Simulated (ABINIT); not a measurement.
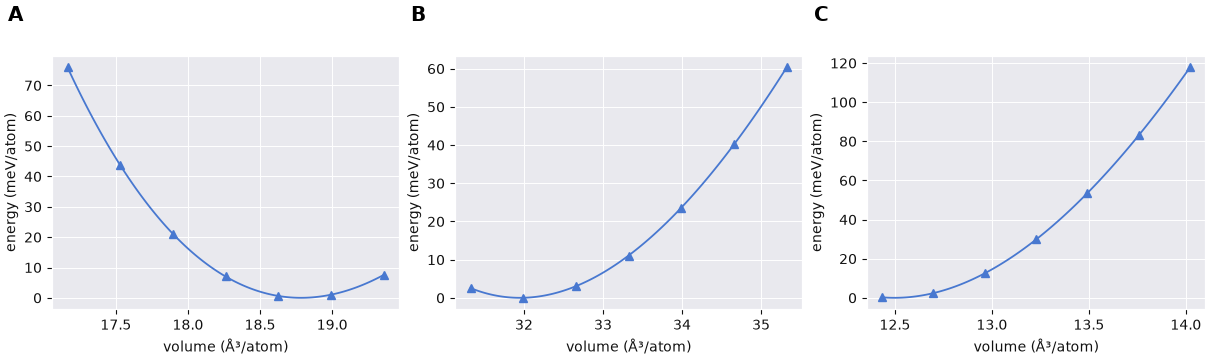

Each panel shows the energy against volume for one of these solids: LaTe, Fm-3m (No. 225); PtS₂, P-3m1 (No. 164); ZrC, Fm-3m (No. 225).

Calculation (ABINIT 10.8.3): plane-wave DFT, no spin polarisation; energies at scaled volumes of the given cell, shape and fractions fixed, counted from the fit's minimum, third-order Birch-Murnaghan fit. Level: LDA.

Question: Match the panels to the solids.

Answer: A is PtS₂ (energy from 0.61 meV/atom to 75.94 meV/atom, V0 18.78 Å³/atom, B0 146 GPa); B is LaTe (energy from 0.02 meV/atom to 60.33 meV/atom, V0 31.95 Å³/atom, B0 64.5 GPa); C is ZrC (energy from 0 meV/atom to 118 meV/atom, V0 12.5 Å³/atom, B0 247 GPa).

For LaTe, limits of the calculation: cutoff too low for stress; pressures at fixed basis lie under the slope of the energies.

For PtS₂, limits of the calculation: cutoff too low for stress; pressures at fixed basis lie under the slope of the energies; spin-orbit coupling left out, heavy elements; the cutoff is too low for a sound stress, which is left out; the atomic fractions, and in a volume scan the shape, are frozen while scaling, which makes layered, chain and framework solids too stiff.

For ZrC, limits of the calculation: pressures at fixed basis lie under the slope of the energies.

Time and hardware: 3 timed runs behind this (LDA equation of state; inputs of 2 to 3 atoms) took 80 s to 3.7 min of wall time each, on one thread of Arm Neoverse V1 or Intel Xeon at 2.7 GHz. Launch command: `abinit run.abi > log 2>&1`. The hosts were shared with other jobs.
